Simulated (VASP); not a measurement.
**YAu: 7 runs along one coordinate**

System: YAu (2 atoms in the cell).
Method: Kohn-Sham DFT of a periodic cell, PBE, VASP PAW PBE potentials, recommended, no spin polarisation (VASP 6.6.1).

The 7 runs differ only in the geometry, by an even scaling of the cell at fixed fractional positions. The structure derives from an entry of the Crystallography Open Database.

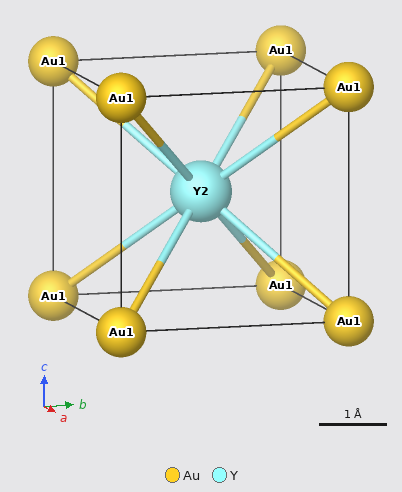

Figure 1. The structure of run 4 (ball-and-stick view of the cell of the calculation, seen slightly off an axis; atoms are numbered from 1 in the order of the input).

## INCAR of run 4
```
PREC = Accurate
ENCUT = 520
EDIFF = 1E-7
ISMEAR = -1
SIGMA = 0.05
LREAL = False
LASPH = True
NELM = 100
ALGO = Normal
ISIF = 2
LWAVE = False
LCHARG = True
GGA = PE
LELF = True
LVHAR = True
NBANDS = 18
```

## KPOINTS of run 4
```
Automatic mesh
0
Gamma
  8 8 8
```

## POSCAR of run 4
```
YAu
1.0
    3.5590000000      0.0000000000      0.0000000000
    0.0000000000      3.5590000000      0.0000000000
    0.0000000000      0.0000000000      3.5590000000
Au Y
1 1
Direct
    0.0000000000      0.0000000000      0.0000000000
    0.5000000000      0.5000000000      0.5000000000
```

Command:
```bash
cat potpaw_PBE.64/Au/POTCAR potpaw_PBE.64/Y_sv/POTCAR > POTCAR
mpirun -np 1 vasp_std > vasp.out
```

Run 3 has the same physical settings and fractional positions; its lattice vectors (Å) are:
```
   3.535113    0.000000    0.000000
   0.000000    3.535113    0.000000
   0.000000    0.000000    3.535113
```

## Results, with one run withheld

| run | volume per atom (Å³) | free energy per atom, from the lowest run given (meV) | pressure (GPa) |
| --- | --- | --- | --- |
| 1 | 21.188 | 63.68 | 10.22 |
| 2 | 21.638 | 38.45 | 7.64 |
| 3 | 22.089 | ? | ? |
| 4 | 22.540 | 8.02 | 3.23 |
| 5 | 22.991 | 1.49 | 1.34 |
| 6 | 23.442 | 0.00 | −0.35 |
| 7 | 23.892 | 3.04 | −1.88 |

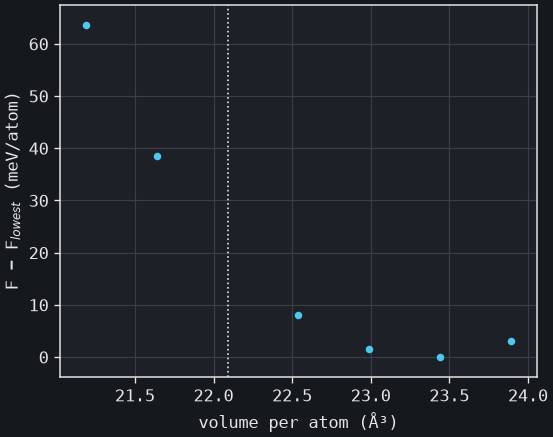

Figure 2. Free energy per atom of the runs given; the dotted line marks run 3.

Fit the runs given and predict run 3.

A cubic polynomial in V^(−2/3) (the Birch–Murnaghan form), fitted to the 6 runs given, misses them by at most 0.01 meV per atom. With x = V^(−2/3) − 0.12517 Å⁻², it reads F = 7.1865 + 5221.9 x + 9.4445e+05 x² + 1.8904e+06 x³ (meV per atom). At run 3 it gives 20.12 meV per atom, and the run itself gives 20.12. The slope of the fit gives a pressure −dF/dV of 5.37 GPa there, and the run prints 5.32 GPa. The two needn't agree exactly: the fit is approximate, and the printed stress carries an error of its own. The fit has its minimum at 23.357 Å³ per atom, where V d²F/dV² gives 84.8 GPa: the bulk modulus at this level, since symmetry fixes the shape and the positions.

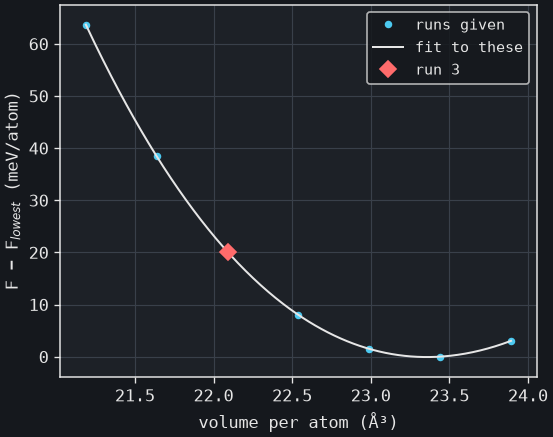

Figure 3. The fit and the withheld run.

## OSZICAR and lines of OUTCAR (run 3)
```
N       E                     dE             d eps       ncg     rms          rms(c)
DAV:   1     0.100174358017E+03    0.10017E+03   -0.11501E+04  1316   0.118E+03
DAV:   2    -0.730021257415E+01   -0.10747E+03   -0.10383E+03  1528   0.260E+02
DAV:   3    -0.119974699470E+02   -0.46973E+01   -0.46529E+01  1786   0.409E+01
DAV:   4    -0.121526165707E+02   -0.15515E+00   -0.15443E+00  1562   0.584E+00
DAV:   5    -0.121550329710E+02   -0.24164E-02   -0.24128E-02  1536   0.678E-01    0.349E+01
DAV:   6    -0.115022642712E+02    0.65277E+00   -0.17312E+00  1326   0.980E+00    0.188E+01
DAV:   7    -0.113802242044E+02    0.12204E+00   -0.39885E-01  1452   0.387E+00    0.657E+00
DAV:   8    -0.113781806599E+02    0.20435E-02   -0.95451E-02  1512   0.223E+00    0.107E+00
DAV:   9    -0.113744585821E+02    0.37221E-02   -0.24790E-02  1356   0.111E+00    0.527E-01
DAV:  10    -0.113742362991E+02    0.22228E-03   -0.11035E-03  1360   0.224E-01    0.878E-02
DAV:  11    -0.113742618001E+02   -0.25501E-04   -0.71862E-05  1454   0.659E-02    0.845E-02
DAV:  12    -0.113742636286E+02   -0.18286E-05   -0.15612E-05  1376   0.276E-02    0.196E-02
DAV:  13    -0.113742631434E+02    0.48520E-06   -0.12004E-06  1356   0.812E-03    0.991E-03
DAV:  14    -0.113742630319E+02    0.11152E-06   -0.99660E-08   932   0.236E-03    0.921E-04
DAV:  15    -0.113742630011E+02    0.30836E-07   -0.11292E-08   748   0.792E-04
   1 F= -.11374263E+02 E0= -.11367500E+02  d E =-.135264E-01
[... from OUTCAR:]
  free energy    TOTEN  =       -11.37426300 eV
  energy without entropy =      -11.36073665  energy(sigma->0) =      -11.36749983
 E-fermi :   6.7083     XC(G=0): -11.1688     alpha+bet :-12.2849
  free  energy   TOTEN  =       -11.3742630011 eV
  energy  without entropy=      -11.3607366505  energy(sigma->0) =      -11.36749983
```

Notes: Spin–orbit coupling is left out, which matters for Au.

Wall times with 2 atoms in the input: PBE equation of state (6 runs), 16 to 18 s each; PBE single point, 21 s. They ran on one MPI rank of AMD EPYC 9R45 (Zen 5). This isn't a like-for-like benchmark. The hosts were shared with other jobs, which can slow a run.
